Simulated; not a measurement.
Given this structure:

```
CELL_PARAMETERS angstrom
2.55394 0.00000 0.00000
-1.27697 2.21178 0.00000
0.00000 0.00000 4.22685
ATOMIC_POSITIONS crystal
B 0.66667 0.33333 0.99972
B 0.33333 0.66667 0.49972
N 0.66667 0.33333 0.62528
N 0.33333 0.66667 0.12528
```

### Work out the structure from the coordinates.

Chemical formula BN. The lattice is primitive hexagonal and the space group P6_3mc (No. 186). Its structure type: wurtzite. Content of the cell: 2 B, 2 N (Z = 2). The neighbours of B are four N in a tetrahedral arrangement at 1.57 to 1.58 Å. Each N atom is coordinated by four B in a tetrahedral arrangement at 1.57 to 1.58 Å. The bonds build a three-dimensional framework.

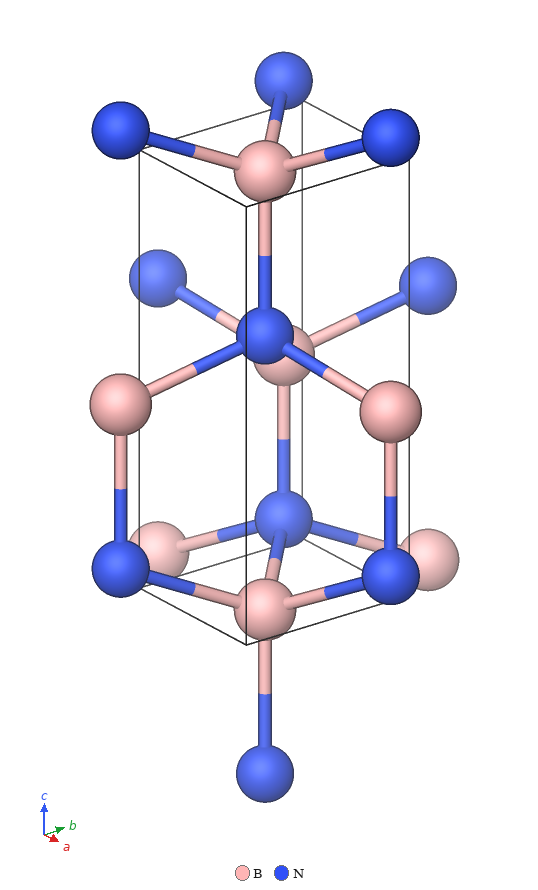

Drawn in the ball-and-stick manner and seen slightly off an axis. One conventional unit cell is outlined, and atoms on its boundary appear in each equivalent place. Atoms of adjacent cells appear where they bond to atoms in the box.

Provenance: a structure listed in the Materials Project. Earlier steps of the study, as a rule a relaxation of our own, may have changed the cell and positions, so they can lie some per cent off the listed ones. A calculation with the program used it as input.

Run time: a run of the PBE single point behind this (4 atoms in its input) took 0.9 s of wall time on one thread of Arm Neoverse V2. Launch command: `dft run input.yaml --threads 1 --pin off --max-ram 2560MiB --backend cpu --events-out ev --progress --plain --runs-dir out`. The host was shared, and the program was a development build.
